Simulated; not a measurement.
Geometry relaxation, with input and output: SnO (part 1 of 2)

System: SnO (4 atoms in the cell).
Method: DFT, PBE, plane waves, PAW, Ueff = -5 eV on Sn p, no spin polarisation.

The structure comes from a database or a generator, so it may or may not be a known phase. Some settings of this run were made unusual or wrong on purpose.

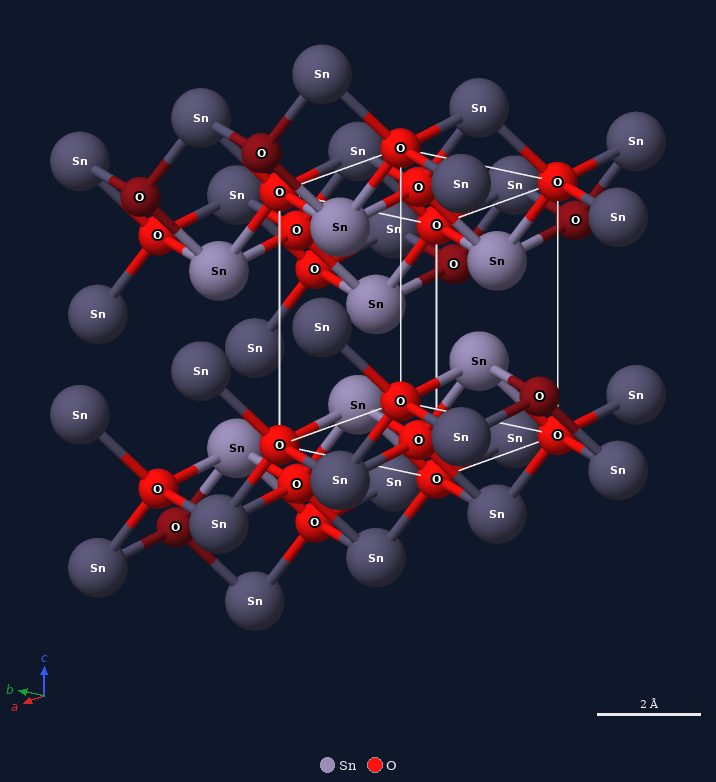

The input geometry (ball-and-stick view of the cell of the calculation, repeated 2 × 1 × 1, seen at an oblique angle; neighbours outside the cell are drawn fainter).

### The input
```yaml
crystal:
  lattice:
    - [3.8661357901, 0.0, 0.0]
    - [0.0, 3.8661357901, 0.0]
    - [0.0, 0.0, 5.1401911232]
  atoms:
    - { symbol: Sn, position: [0.5, 0.0, 0.7741454103] }
    - { symbol: Sn, position: [0.0, 0.5, 0.2258545897] }
    - { symbol: O, position: [0.0, 0.0, 0.0] }
    - { symbol: O, position: [0.5, 0.5, 0.0] }
basis:
  ecutwfc: 420
kpoints:
  mp_grid: { grid: [10, 10, 8] }
hamiltonian:
  xc: pbe
  hubbard: { sites: [{ species: Sn, l: p, u_eff: -5.0 }] }
scf:
  occupations: { method: gaussian, width: 0.02 }
  max_iter: 75
output:
  forces: true
  eigenvalues: true
  stress: true
relax:
  adjacent_minimum: "off"
  f_tol: 0.01
  max_steps: 80
  cell: { stress_tol: 0.05 }
```

Launch command:
```bash
dft run input.yaml --threads 1 --pin off --max-ram 2560MiB --backend cpu --events-out ev --progress --plain --runs-dir out
```

### What the program printed
```
The last accepted step is kept in [file] (removed where the run ends without a failure and the disk answers)
Sn: projections on atomic orbitals take those of the free atom [Kr] 4d10 5s2 5p2, of charge +0.00 (hamiltonian.pseudopotentials.projection_atoms); the dataset's partial waves leave at most 5.0e-6 of an orbital's norm unspanned inside its sphere
O: projections on atomic orbitals take those of the free atom [He] 2s2 2p4, of charge +0.00 (hamiltonian.pseudopotentials.projection_atoms); the dataset's partial waves leave at most 1.9e-8 of an orbital's norm unspanned inside its sphere
Engine: dft, x86_64-unknown-linux-gnu
Pseudopotentials: kind: paw
Pseudopotential: Sn, paw, valence charge 14, recommended cutoff 420 eV (normal), Sn.paw
Pseudopotential: O, paw, valence charge 6, recommended cutoff 420 eV (normal), O.paw
Functional definition: PBE
  parameter kappa = 0.804
  parameter beta = 0.06672455060314922
  exchange = pbe_x(kappa = kappa, mu = beta*pi^2/3)
  correlation = pbe_c(beta = beta)
Crystal: 4 atoms, lattice volume = 76.830 Å³
Basis set: ecut = 420 eV, 1529 PW (Γ), exchange–correlation on 54×54×72 points (8 copies of the dense FFT grid, shifted against one another)
Bands: 24, of which v1, the nominal top of the filled ones, is band 20 counted from 1 (19 counted from 0)
Symmetry: 16 space group operations
Space group: P4/nmm (ITA 129), of the structure as read, at distance tolerance 4.3e-5 Å
k-points: 105 of 800
Non-local potential: Sn, projectors of the file, l = 0: 2, l = 1: 2, l = 2: 2, l = 3: 2
Non-local potential: O, projectors of the file, l = 0: 2, l = 1: 2, l = 2: 1
PAW form: soft (Blöchl's): semilocal exchange-correlation on the pseudo side does not see the compensation charge
PAW one-centre angular grid: Sn, 590 points (default); XC on 64 Gauss nodes
PAW one-centre angular grid: O, 110 points (default); XC on 64 Gauss nodes
Initial density: superposition of atomic densities (chi_scale 0.1, normalization cell, long waves of neutral atoms under a Hubbard term (reshape's long-wave potential 0.22 eV rms, cloud 2.05 Å wide))
Initial wavefunctions: pseudopotential atomic-orbital guess
Functional: x = pbe(κ = 0.804, μ = 0.2195149727645171), c = pbe(β = 0.06672455060314922)
SCF iter   1: F=—  HF=-13190.056661 eV  |F-HF|=—  |Δ(HF+E_count)|=         —  Δρ=5.11e-2  dr2=2.45e0  ethr=3.10e-3  ⟨swp⟩=6.1  Hψ=12194  notcnv=0
preconditioner: auto → Resta (q_TF=auto, 2.447 Å⁻¹)  ε∞=3.3  [insulator: Δε(μ)=0.063 eV  Ē_g=17.812 eV  σ=0.020 eV  W_gap=0.75  n_scr=20 (ndim 8)  ℏωp=26.8 eV  f_vac=0.000  D(μ)=0.22/eV (n_scr^D=0)  ε∞_Penn≈3.3]
SCF iter   2: F=—  HF=-13189.428482 eV  |F-HF|=—  |Δ(HF+E_count)|=   6.28e-1  Δρ=2.33e-2  dr2=4.53e-1  ethr=3.10e-3  ⟨swp⟩=3.0  Hψ=6779  notcnv=0
SCF iter   3: F=—  HF=-13189.316578 eV  |F-HF|=—  |Δ(HF+E_count)|=   1.12e-1  Δρ=1.51e-2  dr2=1.79e-1  ethr=1.13e-3  ⟨swp⟩=2.1  Hψ=3998  notcnv=0
SCF iter   4: F=—  HF=-13189.284585 eV  |F-HF|=—  |Δ(HF+E_count)|=   3.20e-2  Δρ=3.15e-3  dr2=9.30e-3  ethr=4.48e-4  ⟨swp⟩=3.1  Hψ=4644  notcnv=0
SCF iter   5: F=—  HF=-13189.286589 eV  |F-HF|=—  |Δ(HF+E_count)|=   2.00e-3  Δρ=8.08e-4  dr2=6.27e-4  ethr=2.32e-5  ⟨swp⟩=2.8  Hψ=5034  notcnv=0
SCF iter   6: F=—  HF=-13189.287248 eV  |F-HF|=—  |Δ(HF+E_count)|=   6.59e-4  Δρ=1.85e-4  dr2=2.75e-5  ethr=1.57e-6  ⟨swp⟩=2.0  Hψ=3667  notcnv=0
SCF iter   7: F=—  HF=-13189.287310 eV  |F-HF|=—  |Δ(HF+E_count)|=   6.23e-5  Δρ=4.02e-5  dr2=1.43e-6  ethr=6.88e-8  ⟨swp⟩=2.9  Hψ=4473  notcnv=0
SCF iter   8: F=—  HF=-13189.287313 eV  |F-HF|=—  |Δ(HF+E_count)|=   3.33e-6  Δρ=1.49e-5  dr2=1.86e-7  ethr=3.59e-9  ⟨swp⟩=2.0  Hψ=4622  notcnv=0
SCF iter   9: F=-13189.287313 eV  HF=-13189.287313 eV  |F-HF|=9.08e-9  |Δ(HF+E_count)|=   2.03e-7  Δρ=4.55e-6  dr2=1.64e-8  ethr=2.50e-10  ⟨swp⟩=6.1  Hψ=11546  notcnv=0
SCF 1 converged in 9 iterations: F = -13189.287313 eV  dr2 = 1.64e-8
  greatest PAW one-centre occupation: 0.993 electrons in one spin orbital (limit 2), on the Sn atom at site 1 (counted from 0), in its partial waves of l = 2
relax step   1: F+E_penalty+E_count = -13189.28731335 eV  Δ(F+E_penalty+E_count) = +0.000e0 eV  max|allowed force component| = 1.880e-1 eV/Å  Δτ_max = 0.0000 Å  P = -1.870 GPa  Ω = 76.830 Å³  (9 SCF iters, dr2 threshold 1.00e-7 eV, accepted)
Crystal: 4 atoms, lattice volume = 69.810 Å³
Basis set: ecut = 420 eV, 1361 PW (Γ), exchange–correlation on 54×54×72 points (8 copies of the dense FFT grid, shifted against one another)
Initial density: handed on by an earlier stage of this run
Initial wavefunctions: those handed on with the density
iter 1 solved again at ethr=2.57e-4 eV; its pass at ethr=3.10e-3 eV (dr2=1.03e-1 eV) is discarded
SCF iter   1: F=—  HF=-13189.400684 eV  |F-HF|=—  |Δ(HF+E_count)|=         —  Δρ=1.26e-2  dr2=1.05e-1  ethr=2.57e-4  ⟨swp⟩=1.3  Hψ=15141  notcnv=0
preconditioner: auto → LDOS  [insulator: Δε(μ)=0.033 eV  Ē_g=17.371 eV  σ=0.020 eV  W_gap=0.76  n_scr=18 (ndim 8)  ℏωp=28.1 eV  f_vac=0.011  D(μ)=0.86/eV (n_scr^D=2)  ε∞_Penn≈3.6  β→1.0]
SCF iter   2: F=—  HF=-13189.380256 eV  |F-HF|=—  |Δ(HF+E_count)|=   2.04e-2  Δρ=7.68e-3  dr2=4.75e-2  ethr=2.57e-4  ⟨swp⟩=3.0  Hψ=5442  notcnv=0
SCF iter   3: F=—  HF=-13189.367304 eV  |F-HF|=—  |Δ(HF+E_count)|=   1.30e-2  Δρ=2.62e-3  dr2=4.92e-3  ethr=1.19e-4  ⟨swp⟩=3.0  Hψ=5941  notcnv=0  defer=4
SCF iter   4: F=—  HF=-13189.366507 eV  |F-HF|=—  |Δ(HF+E_count)|=   7.97e-4  Δρ=5.89e-4  dr2=3.05e-4  ethr=1.23e-5  ⟨swp⟩=2.0  Hψ=3835  notcnv=0  defer=6
SCF iter   5: F=—  HF=-13189.366445 eV  |F-HF|=—  |Δ(HF+E_count)|=   6.15e-5  Δρ=1.64e-4  dr2=2.34e-5  ethr=7.61e-7  ⟨swp⟩=2.0  Hψ=4575  notcnv=0  defer=6
SCF iter   6: F=—  HF=-13189.366451 eV  |F-HF|=—  |Δ(HF+E_count)|=   5.21e-6  Δρ=4.11e-5  dr2=1.39e-6  ethr=5.84e-8  ⟨swp⟩=2.2  Hψ=2972  notcnv=0  defer=6
SCF iter   7: F=-13189.366451 eV  HF=-13189.366451 eV  |F-HF|=1.78e-8  |Δ(HF+E_count)|=   7.83e-7  Δρ=8.29e-6  dr2=3.83e-8  ethr=1.00e-9  ⟨swp⟩=7.1  Hψ=11867  notcnv=0
SCF 2 converged in 7 iterations: F = -13189.366451 eV  dr2 = 3.83e-8
relax step   2: F+E_penalty+E_count = -13189.36645141 eV  Δ(F+E_penalty+E_count) = -7.914e-2 eV  max|allowed force component| = 3.704e-1 eV/Å  Δτ_max = 0.1234 Å  P = -1.206 GPa  Ω = 69.810 Å³  energy of the carried Pulay correction = +1.896e-2 eV  (7 SCF iters, dr2 threshold 4.00e-7 eV, accepted)
Crystal: 4 atoms, lattice volume = 65.999 Å³
Basis set: ecut = 420 eV, 1271 PW (Γ), exchange–correlation on 54×54×72 points (8 copies of the dense FFT grid, shifted against one another)
iter 1 solved again at ethr=3.83e-5 eV; its pass at ethr=3.10e-3 eV (dr2=1.53e-2 eV) is discarded
SCF iter   1: F=—  HF=-13189.398174 eV  |F-HF|=—  |Δ(HF+E_count)|=         —  Δρ=3.84e-3  dr2=1.59e-2  ethr=3.83e-5  ⟨swp⟩=2.0  Hψ=15524  notcnv=0
preconditioner: auto → Resta (q_TF=auto, 2.510 Å⁻¹)  ε∞=3.7  [insulator: Δε(μ)=0.021 eV  Ē_g=17.688 eV  σ=0.020 eV  W_gap=0.54  n_scr=18 (ndim 8)  ℏωp=28.9 eV  f_vac=0.003  D(μ)=1.32/eV (n_scr^D=6)  ε∞_Penn≈3.7]
SCF iter   2: F=—  HF=-13189.394418 eV  |F-HF|=—  |Δ(HF+E_count)|=   3.76e-3  Δρ=2.23e-3  dr2=3.96e-3  ethr=3.83e-5  ⟨swp⟩=3.1  Hψ=4871  notcnv=0
SCF iter   3: F=—  HF=-13189.393944 eV  |F-HF|=—  |Δ(HF+E_count)|=   4.74e-4  Δρ=1.37e-3  dr2=1.32e-3  ethr=9.91e-6  ⟨swp⟩=2.1  Hψ=4091  notcnv=0
SCF iter   4: F=—  HF=-13189.393743 eV  |F-HF|=—  |Δ(HF+E_count)|=   2.01e-4  Δρ=3.55e-4  dr2=7.96e-5  ethr=3.30e-6  ⟨swp⟩=2.0  Hψ=3619  notcnv=0
SCF iter   5: F=—  HF=-13189.393761 eV  |F-HF|=—  |Δ(HF+E_count)|=   1.82e-5  Δρ=8.21e-5  dr2=3.38e-6  ethr=1.99e-7  ⟨swp⟩=2.0  Hψ=3348  notcnv=0
SCF iter   6: F=-13189.393764 eV  HF=-13189.393764 eV  |F-HF|=2.62e-7  |Δ(HF+E_count)|=   3.19e-6  Δρ=1.76e-5  dr2=1.33e-7  ethr=1.00e-9  ⟨swp⟩=4.1  Hψ=11287  notcnv=0
the search or the solves at the SCF's close seem to have found levels that the self-consistency loop had missed (the run counts 1). By its estimate they hold under 1e-12 electrons; where the run keeps them, the occupations were computed again with them
SCF 3 converged in 6 iterations: F = -13189.393764 eV  dr2 = 1.33e-7
relax step   3: F+E_penalty+E_count = -13189.39376438 eV  Δ(F+E_penalty+E_count) = -2.731e-2 eV  max|allowed force component| = 8.622e-2 eV/Å  Δτ_max = 0.0305 Å  P = +2.082 GPa  Ω = 65.999 Å³  energy of the carried Pulay correction = +3.003e-2 eV  (6 SCF iters, dr2 threshold 4.00e-7 eV, accepted)
Crystal: 4 atoms, lattice volume = 68.609 Å³
Basis set: ecut = 420 eV, 1327 PW (Γ), exchange–correlation on 54×54×72 points (8 copies of the dense FFT grid, shifted against one another)
iter 1 solved again at ethr=2.29e-5 eV; its pass at ethr=3.10e-3 eV (dr2=9.16e-3 eV) is discarded
SCF iter   1: F=—  HF=-13189.399074 eV  |F-HF|=—  |Δ(HF+E_count)|=         —  Δρ=3.30e-3  dr2=9.21e-3  ethr=2.29e-5  ⟨swp⟩=2.0  Hψ=15313  notcnv=0
preconditioner: auto → Resta (q_TF=auto, 2.494 Å⁻¹)  ε∞=3.6  [insulator: Δε(μ)=0.038 eV  Ē_g=17.597 eV  σ=0.020 eV  W_gap=0.82  n_scr=18 (ndim 8)  ℏωp=28.4 eV  f_vac=0.008  D(μ)=0.82/eV (n_scr^D=2)  ε∞_Penn≈3.6]
SCF iter   2: F=—  HF=-13189.396271 eV  |F-HF|=—  |Δ(HF+E_count)|=   2.80e-3  Δρ=1.52e-3  dr2=1.61e-3  ethr=2.29e-5  ⟨swp⟩=2.9  Hψ=4872  notcnv=0
SCF iter   3: F=—  HF=-13189.395933 eV  |F-HF|=—  |Δ(HF+E_count)|=   3.39e-4  Δρ=7.13e-4  dr2=3.67e-4  ethr=4.02e-6  ⟨swp⟩=2.6  Hψ=4731  notcnv=0
SCF iter   4: F=—  HF=-13189.395891 eV  |F-HF|=—  |Δ(HF+E_count)|=   4.12e-5  Δρ=2.59e-4  dr2=4.52e-5  ethr=9.17e-7  ⟨swp⟩=2.0  Hψ=3275  notcnv=0
SCF iter   5: F=—  HF=-13189.395899 eV  |F-HF|=—  |Δ(HF+E_count)|=   7.43e-6  Δρ=6.79e-5  dr2=3.03e-6  ethr=1.13e-7  ⟨swp⟩=2.0  Hψ=3310  notcnv=0
SCF iter   6: F=-13189.395900 eV  HF=-13189.395900 eV  |F-HF|=1.03e-7  |Δ(HF+E_count)|=   1.45e-6  Δρ=1.13e-5  dr2=7.56e-8  ethr=1.00e-9  ⟨swp⟩=3.6  Hψ=10658  notcnv=0
SCF 4 converged in 6 iterations: F = -13189.395900 eV  dr2 = 7.56e-8
relax step   4: F+E_penalty+E_count = -13189.39590027 eV  Δ(F+E_penalty+E_count) = -2.136e-3 eV  max|allowed force component| = 7.559e-2 eV/Å  Δτ_max = 0.0297 Å  P = -0.194 GPa  Ω = 68.609 Å³  energy of the carried Pulay correction = +2.238e-2 eV  (6 SCF iters, dr2 threshold 4.00e-7 eV, accepted)
Crystal: 4 atoms, lattice volume = 67.989 Å³
Basis set: ecut = 420 eV, 1311 PW (Γ), exchange–correlation on 54×54×72 points (8 copies of the dense FFT grid, shifted against one another)
iter 1 solved again at ethr=1.90e-6 eV; its pass at ethr=3.10e-3 eV (dr2=7.59e-4 eV) is discarded
SCF iter   1: F=—  HF=-13189.399068 eV  |F-HF|=—  |Δ(HF+E_count)|=         —  Δρ=1.17e-3  dr2=7.69e-4  ethr=1.90e-6  ⟨swp⟩=2.2  Hψ=14427  notcnv=0
preconditioner: auto → Resta (q_TF=auto, 2.497 Å⁻¹)  ε∞=3.6  [insulator: Δε(μ)=0.049 eV  Ē_g=17.578 eV  σ=0.020 eV  W_gap=0.91  n_scr=18 (ndim 8)  ℏωp=28.5 eV  f_vac=0.006  D(μ)=0.47/eV (n_scr^D=0)  ε∞_Penn≈3.6]
SCF iter   2: F=—  HF=-13189.398831 eV  |F-HF|=—  |Δ(HF+E_count)|=   2.36e-4  Δρ=5.36e-4  dr2=1.25e-4  ethr=1.90e-6  ⟨swp⟩=2.7  Hψ=4496  notcnv=0
SCF iter   3: F=—  HF=-13189.398804 eV  |F-HF|=—  |Δ(HF+E_count)|=   2.76e-5  Δρ=2.95e-4  dr2=4.75e-5  ethr=3.12e-7  ⟨swp⟩=3.0  Hψ=4629  notcnv=0
SCF iter   4: F=—  HF=-13189.398796 eV  |F-HF|=—  |Δ(HF+E_count)|=   8.03e-6  Δρ=7.34e-5  dr2=3.25e-6  ethr=1.19e-7  ⟨swp⟩=2.1  Hψ=3242  notcnv=0
SCF iter   5: F=-13189.398796 eV  HF=-13189.398796 eV  |F-HF|=1.00e-9  |Δ(HF+E_count)|=   3.35e-7  Δρ=1.51e-5  dr2=1.72e-7  ethr=8.93e-10  ⟨swp⟩=3.8  Hψ=11256  notcnv=0
SCF 5 converged in 5 iterations: F = -13189.398796 eV  dr2 = 1.72e-7
relax step   5: F+E_penalty+E_count = -13189.39879609 eV  Δ(F+E_penalty+E_count) = -2.896e-3 eV  max|allowed force component| = 9.653e-3 eV/Å  Δτ_max = 0.0128 Å  P = -0.042 GPa  Ω = 67.989 Å³  energy of the carried Pulay correction = +2.417e-2 eV  (5 SCF iters, dr2 threshold 3.57e-7 eV, accepted)
Basis set: ecut = 420 eV, 1311 PW (Γ), exchange–correlation on 54×54×64 points (8 copies of the dense FFT grid, shifted against one another)
Initial wavefunctions: pseudopotential atomic-orbital guess (no wavefunctions were taken with the density)
iter 1 solved again at ethr=2.03e-7 eV; its pass at ethr=3.10e-3 eV (dr2=8.12e-5 eV) is discarded
SCF iter   1: F=—  HF=-13189.386577 eV  |F-HF|=—  |Δ(HF+E_count)|=         —  Δρ=5.11e-4  dr2=2.49e-5  ethr=2.03e-7  ⟨swp⟩=2.7  Hψ=17649  notcnv=0
preconditioner: auto → Resta (q_TF=auto, 2.497 Å⁻¹)  ε∞=3.6  [insulator: Δε(μ)=0.049 eV  Ē_g=17.587 eV  σ=0.020 eV  W_gap=0.90  n_scr=18 (ndim 8)  ℏωp=28.5 eV  f_vac=0.006  D(μ)=0.47/eV (n_scr^D=0)  ε∞_Penn≈3.6]
SCF iter   2: F=—  HF=-13189.386612 eV  |F-HF|=—  |Δ(HF+E_count)|=   3.53e-5  Δρ=2.54e-4  dr2=1.09e-5  ethr=6.24e-8  ⟨swp⟩=2.0  Hψ=3572  notcnv=0
SCF iter   3: F=—  HF=-13189.386625 eV  |F-HF|=—  |Δ(HF+E_count)|=   1.26e-5  Δρ=1.19e-4  dr2=1.58e-6  ethr=2.72e-8  ⟨swp⟩=2.0  Hψ=3260  notcnv=0
SCF iter   4: F=—  HF=-13189.386628 eV  |F-HF|=—  |Δ(HF+E_count)|=   3.32e-6  Δρ=7.30e-6  dr2=1.61e-8  ethr=3.95e-9  ⟨swp⟩=2.0  Hψ=3572  notcnv=0
SCF iter   5: F=—  HF=-13189.386628 eV  |F-HF|=—  |Δ(HF+E_count)|=   1.35e-8  Δρ=1.70e-6  dr2=1.37e-9  ethr=4.02e-11  ⟨swp⟩=2.3  Hψ=3934  notcnv=0
SCF iter   6: F=—  HF=-13189.386628 eV  |F-HF|=—  |Δ(HF+E_count)|=  7.64e-10  Δρ=3.74e-7  dr2=1.25e-10  ethr=3.42e-12  ⟨swp⟩=2.9  Hψ=4612  notcnv=0
SCF iter   7: F=-13189.386628 eV  HF=-13189.386628 eV  |F-HF|=7.28e-12  |Δ(HF+E_count)|=  1.00e-10  Δρ=1.38e-7  dr2=1.24e-11  ethr=1.00e-12  ⟨swp⟩=5.0  Hψ=9796  notcnv=0
SCF 6 converged in 7 iterations: F = -13189.386628 eV  dr2 = 1.24e-11
relax step   6: F+E_penalty+E_count = -13189.38662842 eV  Δ(F+E_penalty+E_count) = +1.217e-2 eV  max|allowed force component| = 4.702e-3 eV/Å  Δτ_max = 0.0000 Å  P = -0.324 GPa  Ω = 67.989 Å³  stress off target by 4.03e-1 GPa  SCF on the basis re-selected at this cell (its energy is not comparable with the rows above)  (7 SCF iters)
basis re-selected at this cell: Δ(F+E_penalty+E_count) = +1.217e-2 eV, ΔP = -0.282 GPa vs the last step (what re-selecting the basis moved, of the pressure what is left beyond the Pulay correction that the steps carried, after the strain that the cell walked since its last selection, with what the two solves' SCF thresholds leave and, on support functions, any second-order correction that the steps lacked; it is no measure of the basis error at this ecutwfc). The dense FFT grid was sized anew with the basis: this SCF ran on 27×27×32 points, the steps before it on 27×27×36, so part of this shift can come from that change (see relax.cell in the input reference). This SCF's stress stands 4.03e-1 GPa from its target on what of the cell is left free (relax.cell.stress_tol is 5.00e-2 GPa) and its largest allowed force component is 4.70e-3 eV/Å (relax.f_tol is 1.00e-2 eV/Å): not within both, so this SCF does not close the relaxation
```

The run behind this (4 atoms in its input) took 59 s of wall time on one thread of Intel Xeon 6975P-C (Granite Rapids), with a peak memory of 0.6 GiB. The host was shared with other jobs. The program was a development build.
